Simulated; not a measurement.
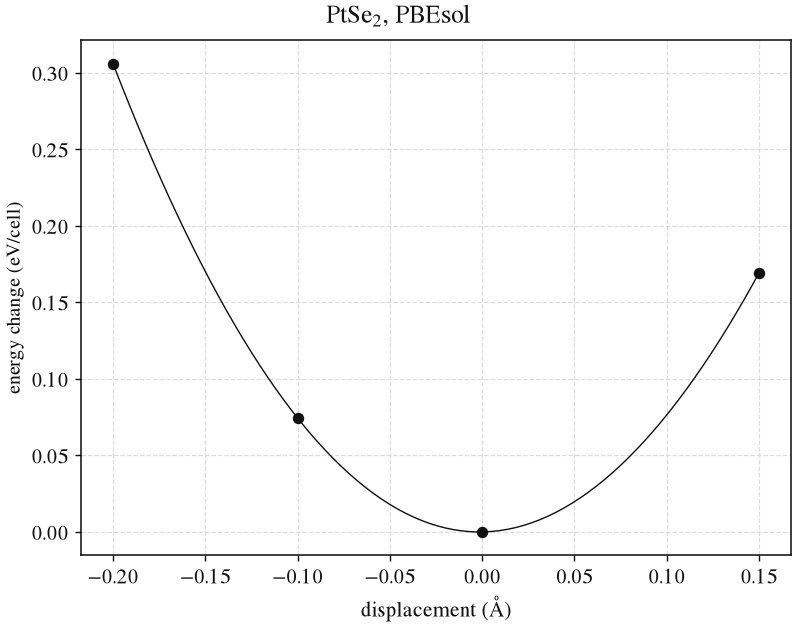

The picture above shows the energy change against displacement for PtSe₂, space group P-3m1 (No. 164).

Starting cell:
```
CELL_PARAMETERS angstrom
3.76072 0.00000 0.00000
-1.88036 3.25688 0.00000
0.00000 0.00000 4.86331
ATOMIC_POSITIONS crystal
Pt 0.00000 0.00000 0.00000
Se 0.33333 0.66667 0.26068
Se 0.66667 0.33333 0.73932
```

Calculation: all atoms of one element of a crystal moved along a line, all else fixed, by plane-wave density functional theory with PAW datasets, free energies less that of the undisturbed cell, pressure positive in compression; scalar-relativistic. Level: PBEsol, no spin polarisation.

- wave cutoff: 420 eV
- k mesh: 12×12×10
- occupations: Gaussian
- smearing width: 0.15 eV
- k shift: (0, 0, 0) (mesh steps)
- start: relaxed
- moved element: Pt
- direction: (−0.7479, −0.4318, 0.5042) (Cartesian unit vector)

From this curve and the settings, what does the calculation give for the force along the direction (sum over moved atoms) and pressure at the same points?

The force along the direction (sum over moved atoms) falls from 3.17 eV/Å at displacement −0.20 Å to −2.31 eV/Å at 0.15 Å, and changes sign near 0.00 Å. The pressure goes from 2.365 GPa at displacement −0.20 Å to 1.301 GPa at 0.15 Å, not monotonically, with a low of −0.012 GPa at 0.00 Å.

```tsv
displacement (Å)	force along the direction (sum over moved atoms) (eV/Å)	pressure (GPa)
-0.20	3.17	2.365
-0.10	1.50	0.564
0.00	0.00	-0.012
0.15	-2.31	1.301
```

Timing: 4 of the runs behind this (PBEsol single point; inputs of 3 atoms) took 17 to 72 s of wall time each, on one thread of Arm Neoverse V2. Launch command: `dft run input.yaml --threads 1 --pin off --max-ram 2560MiB --backend cpu --events-out ev --progress --plain --runs-dir out`. The hosts were shared, and the program was a development build.
